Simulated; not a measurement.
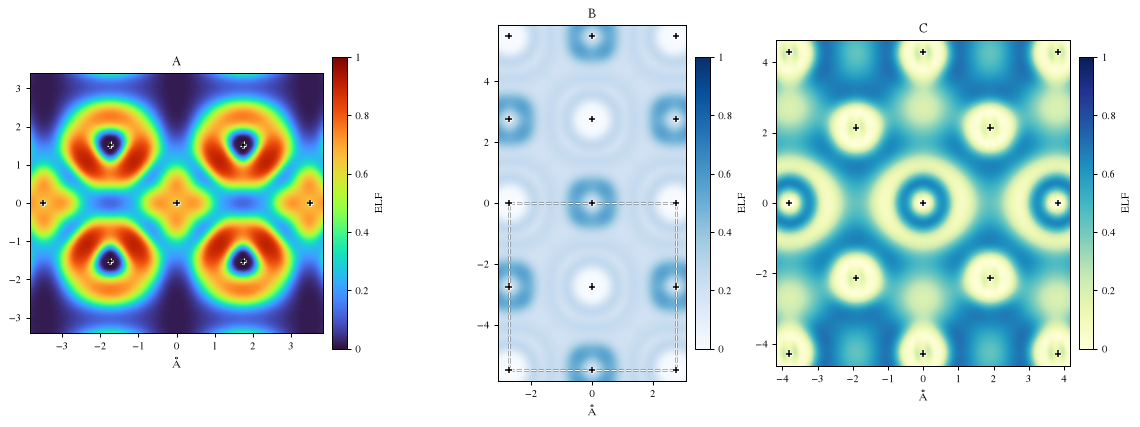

The electron localisation function of 3 systems, each on a plane through atoms (crosses mark nuclei in the plane).

Method: Kohn-Sham DFT of a periodic cell, HSEsol, built-in PAW.

System 1: PtS, the (100) plane of the conventional cell. Space group P4₂/mmc; a structure from a database of computed crystals, not necessarily the ambient phase; computed pressure about −4 GPa in this cell.

```
Pt S
1.0
     3.49446    0.00000    0.00000
     0.00000    3.49446    0.00000
     0.00000    0.00000    6.11629
Pt S
2 2
Direct
  0.00000 0.50000 0.00000
  0.50000 0.00000 0.50000
  0.00000 0.00000 0.25000
  0.00000 0.00000 0.75000
```

System 2: TiAl₃, the (010) plane of the conventional cell. Space group I4/mmm; a structure from a database of computed crystals, not necessarily the ambient phase.

```xyz
8
Lattice="3.8222 0.0000 0.0000 0.0000 3.8222 0.0000 0.0000 0.0000 8.5613" Properties=species:S:1:pos:R:3 pbc="T T T"
Ti    0.0000    0.0000    0.0000
Ti    1.9111    1.9111    4.2807
Al    1.9111    0.0000    2.1403
Al    0.0000    1.9111    6.4210
Al    0.0000    1.9111    2.1403
Al    1.9111    0.0000    6.4210
Al    0.0000    0.0000    4.2807
Al    1.9111    1.9111    0.0000
```

System 3: InPd, the (100) plane of the conventional cell. Space group Fm-3m; a generated structure, not necessarily the stable one; computed pressure about −7 GPa in this cell.

Which map belongs to which system?

Panel A is system 1, PtS: the plane holds Pt and S. Pt–S (2.32 Å): the ELF peaks at about 0.90 in the valence shell of S, 0.8 Å from its nucleus, and is about 0.45 at the midpoint. Panel B is system 3, InPd: the plane holds In and Pd. In–Pd (2.75 Å): the ELF is about 0.25 at the midpoint; no shared electron pair shows on this line. Panel C is system 2, TiAl₃: the plane holds Ti and Al. Ti–Al (2.87 Å): the ELF is about 0.40 at the midpoint.

Timing: 3 timed runs behind this (HSEsol band structure; inputs of 2 to 4 atoms) needed 24 to 66 s of wall time each, on one NVIDIA H100 GPU, with 2 threads of AMD EPYC 7R13 (Zen 3). The hosts were shared, and the program was a development build.
